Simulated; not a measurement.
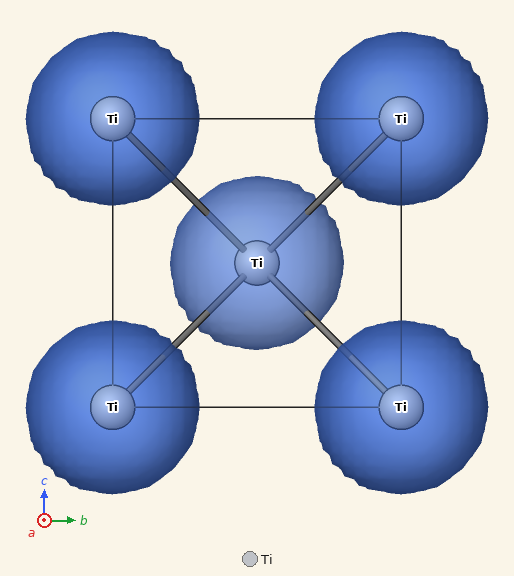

The picture shows: Ti. Isosurface of the valence pseudo-density at 0.4 e/Å³ (blue), seen along the a axis. Sticks mark near contacts.

Space group Im-3m; computed without spin polarisation.

The calculation used DFT PBE, scalar-relativistic, plane waves, PAW.

How is the density connected at this value?

At this value the density breaks into separate islands; it holds about 75 % of the electrons treated as valence (semicore included). It bridges none of the near contacts. It is pinched off along the shortest Ti–Ti (2.82 Å) contacts. On the grid the lowest density along these lines, outside the cores, is 0.19 e/Å³ (Ti–Ti, 2.82 Å).

Run time: a run of the PBE cell relaxation behind this took 3 s of wall time on 2 threads of Intel Xeon 6975P-C (Granite Rapids), with a peak memory of 0.39 GiB. The host was shared, and the program was a development build.
